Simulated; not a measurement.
System: Sc₂Al, space group P6_3/mmc (No. 194).

Starting cell:
```xyz
6
Lattice="4.8509 0.0000 0.0000 -2.4254 4.2010 0.0000 0.0000 0.0000 6.0855" Properties=species:S:1:pos:R:3 pbc="T T T"
Sc    0.0000    0.0000    0.0000
Sc    0.0000    0.0000    3.0427
Sc    0.0000    2.8007    4.5641
Sc    2.4254    1.4003    1.5214
Al    0.0000    2.8007    1.5214
Al    2.4254    1.4003    4.5641
```

Computed with an electronic-structure code: biaxial strain in the xy plane and strain along z of a crystal, fractional coordinates fixed, by plane-wave density functional theory with PAW datasets, free energies less that of the undisturbed cell, pressure positive in compression. Level: PBEsol, no spin polarisation.

- wave cutoff: 420 eV
- k mesh: 12×12×8
- occupations: Gaussian
- smearing width: 0.15 eV
- k shift: (0, 0, 0) (mesh steps)
- start: relaxed

What does the calculation give for the map of the energy change and pressure over strain zz and strain xx = yy? The grid: strain zz −0.05, −0.025, 0, 0.025, 0.05 ; strain xx = yy −0.05, −0.025, 0, 0.025, 0.05.

At the origin the energy is lower than all eight neighbouring grid points, so a minimum lies at or close to the given structure. The energy change is least, 0 meV/atom, at strain zz of 0 and strain xx = yy of 0, and largest, 123 meV/atom, at strain zz of −0.05 and strain xx = yy of −0.05. Near the origin the softest direction lies along strain zz, turned by about 12° so that strain xx = yy takes the opposite sign; the curvature across the valley is 3.2 times that along it. The pressure is least, −8.25 GPa, at strain zz of 0.05 and strain xx = yy of 0.05, and largest, 15.04 GPa, at strain zz of −0.05 and strain xx = yy of −0.05.

Energy change (meV/atom); rows strain xx = yy, columns strain zz:
```
        -0.05  -0.025   0  0.025  0.05
 -0.05    123      91  74     68    73
-0.025     55      29  17     18    28
     0     27       7   0      5    20
 0.025     34      18  16     25    44
  0.05     69      57  59     72    94
```

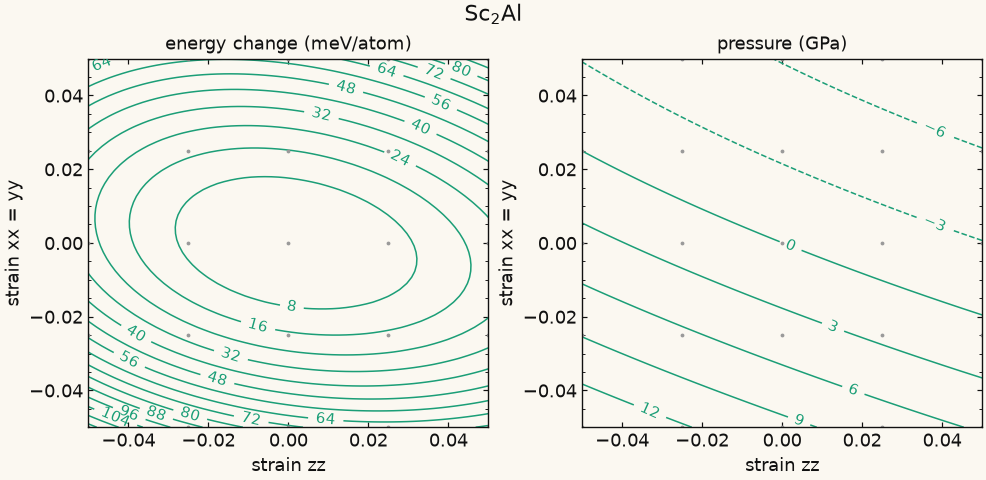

Run times: 25 of the runs behind this (PBEsol single point; inputs of 6 atoms) took 7.9 to 28 s of wall time each (median 9.8 s), on 1 to 2 threads of Arm Neoverse V2 or Intel Xeon Platinum 8259CL (Skylake/Cascade Lake). Launch command of the longest: `dft run input.yaml --threads 1 --pin off --max-ram 2560MiB --backend cpu --events-out ev --progress --plain --runs-dir out`. The hosts were shared, so the times are rough. The program was a development build.
